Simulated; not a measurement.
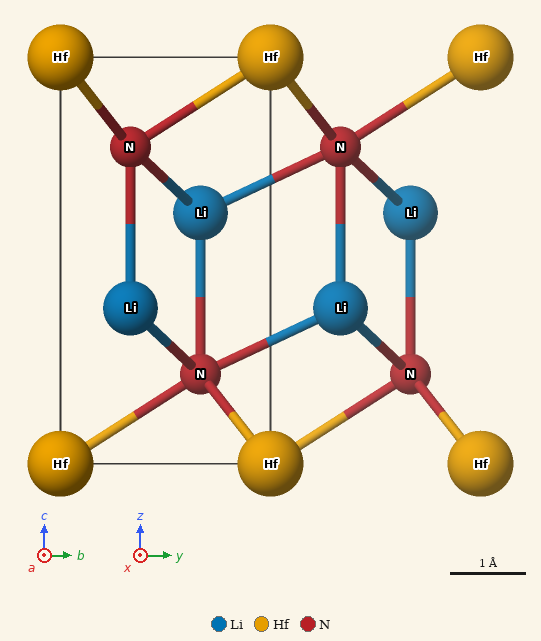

Solid Li₂HfN₂ (P-3m1): the ratio of the cell's length along z to its lengths across, counted as 1 for the reference, is changed at fixed volume (a c/a path), with the atoms kept at their fractional coordinates. x, y and z are the Cartesian axes of the input. The picture shows the reference cell. A ball-and-stick model of the cell of the calculation, repeated 2 × 2 × 1 with one cell outlined, seen along the a axis.

The calculation used DFT PBE, scalar-relativistic, plane waves, PAW. (plane-wave cutoff 420 eV; k-point mesh 12 × 12 × 6; occupations gaussian; smearing width 0.05 eV; no spin polarisation). Energies (free energies at the smearing named) are counted from the cell as listed in its source, which wasn't relaxed.

The input:
```yaml
crystal:
  lattice:
    - [3.2371209533, 0.0, 0.0]
    - [-1.6185604767, 2.8034289807, 0.0]
    - [0.0, 0.0, 5.42359518]
  atoms:
    - { symbol: Li, position: [0.6666666667, 0.3333333333, 0.38278857] }
    - { symbol: Li, position: [0.3333333333, 0.6666666667, 0.61721143] }
    - { symbol: Hf, position: [0.0, 0.0, 0.0] }
    - { symbol: "N", position: [0.6666666667, 0.3333333333, 0.77938486] }
    - { symbol: "N", position: [0.3333333333, 0.6666666667, 0.22061514] }
basis:
  ecutwfc: 420
kpoints:
  mp_grid: { grid: [12, 12, 6] }
hamiltonian:
  xc: pbe
scf:
  occupations: { method: gaussian, width: 0.05 }
output:
  forces: true
  stress: true
  eigenvalues: true
```

### What energies does the calculation give (the relative ratio: 0.80, 0.85, 0.92, 0.96, 1.00, 1.05, 1.10, 1.20, 1.30)?

```
axial ratio over its reference value  energy change (meV/atom)
                                0.80                       204
                                0.85                       111
                                0.92                        30
                                0.96                         7
                                1.00                         0
                                1.05                        12
                                1.10                        47
                                1.20                       179
                                1.30                       382
```

Of the computed points the lowest is at the relative ratio 1.00, 0 meV/atom. At the ends of the scan the energy is 204 meV/atom (0.80) and 382 meV/atom (1.30). The unrelaxed reference is under a pressure of 4.0 GPa. The distortion keeps the space group P-3m1. At the relative ratio 1.30 the cell of the drawing goes a 3.237 → 2.966 Å, b 3.237 → 2.966 Å, c 5.424 → 6.460 Å. The band gap on the mesh, 1.88 eV in the reference, closes at 1.30.

As a plot:

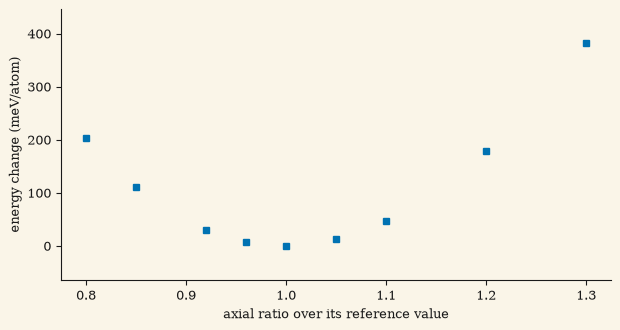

Run times: 9 of the runs behind this (PBE single point; inputs of 5 atoms) needed 5.8 to 7.2 s of wall time each (median 6.5 s), on one thread (processor not recorded). The program was a development build.
